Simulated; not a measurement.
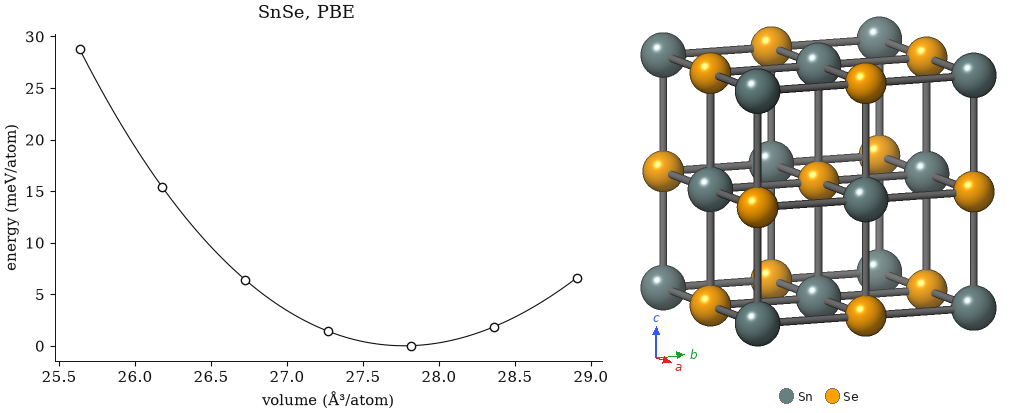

The plot gives the computed energy against volume for SnSe, space group Fm-3m (No. 225). The conventional cell is drawn beside the plot.

Cell as given: a = 4.257 Å, b = 4.257 Å, c = 4.257 Å, α = 60.00°, β = 60.00°, γ = 60.00°; 2 atoms.

Calculation: all-electron LAPW DFT, no spin polarisation; energies at scaled volumes of the given cell, shape and fractions fixed, counted from the fit's minimum, third-order Birch-Murnaghan fit. Level: PBE.

k mesh 8×8×8; occupations Fermi–Dirac; smearing width 0.05 eV; potentials all electron LAPW, scalar relativistic; program settings basis error eV/atom 0.0005.

This calculation gives: equilibrium volume 27.77 Å³/atom and bulk modulus 48.7 GPa.

Now Sn is replaced by Cd on all its sites, which gives CdSe in the same structure. How do these quantities change?

The equilibrium volume falls from 27.77 to 23.61 Å³/atom (−15 %) and the bulk modulus rises from 48.7 to 59.8 GPa (+23 %).

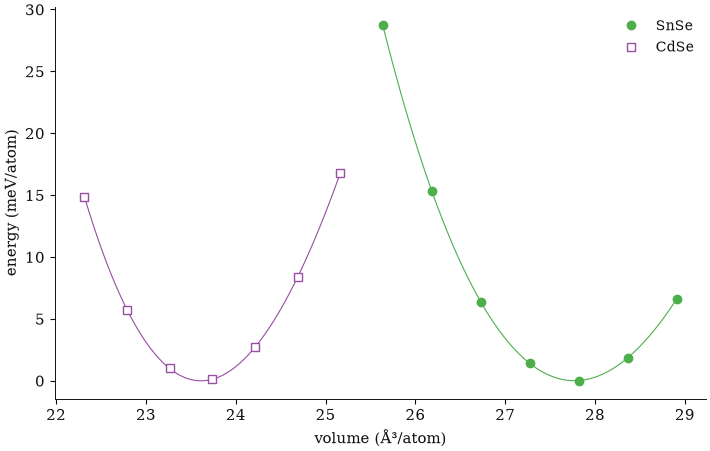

The two results together.

V0 and the bulk modulus come from third-order Birch–Murnaghan fits.

Of two timed runs behind this (PBE equation of state; inputs of 2 atoms), the shorter took 57 s of wall time and the longer 62 s, on one thread of Arm Neoverse V1 or Arm Neoverse V2. The hosts were shared, and the program was a development build.
